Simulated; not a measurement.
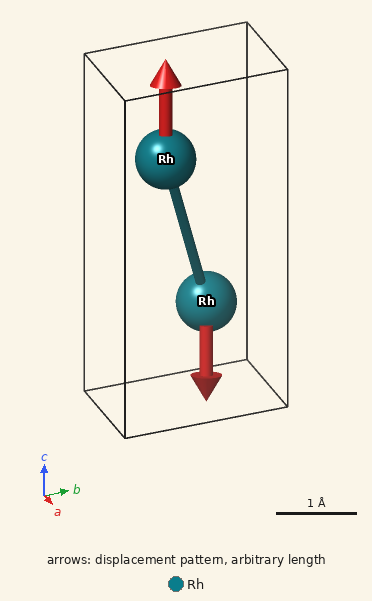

Phonons of crystalline Rh relaxed at 3 GPa, space group P6₃/mmc (No. 194), at the zone centre. The optical levels lie at 145 (×2), 240 cm⁻¹. One mode is drawn. The red arrows are the displacements of the atoms (eigenvector over the root of the mass), of arbitrary overall length and sign. The picture is a ball-and-stick view of the cell of the calculation, seen slightly off an axis.

Theory: DFT PBE, scalar-relativistic, plane waves, PAW. (plane-wave cutoff 420 eV; k-point mesh 18 × 18 × 10; occupations fermi dirac; smearing width 0.15 eV; target pressure 3 GPa; no spin polarisation)

The frequencies depend somewhat on the k-mesh and the smearing.

Which of these frequencies is the drawn mode's?

The level at 240 cm⁻¹. This is the B₁g mode, the highest optical level, silent by symmetry (neither infrared- nor Raman-active). All motion is along c; atoms of one kind move against one another, with no net shift of their sublattice.

The PBE phonon run behind this took 38 s of wall time on one thread of AMD EPYC 9R45 (Zen 5), with a peak memory of 1.3 GiB. Launch command: `dft run input.yaml --threads 1 --pin off --max-ram 3072MiB --backend cpu --events-out ev --progress --plain --runs-dir out`. The host was shared with other jobs. The program was a development build.
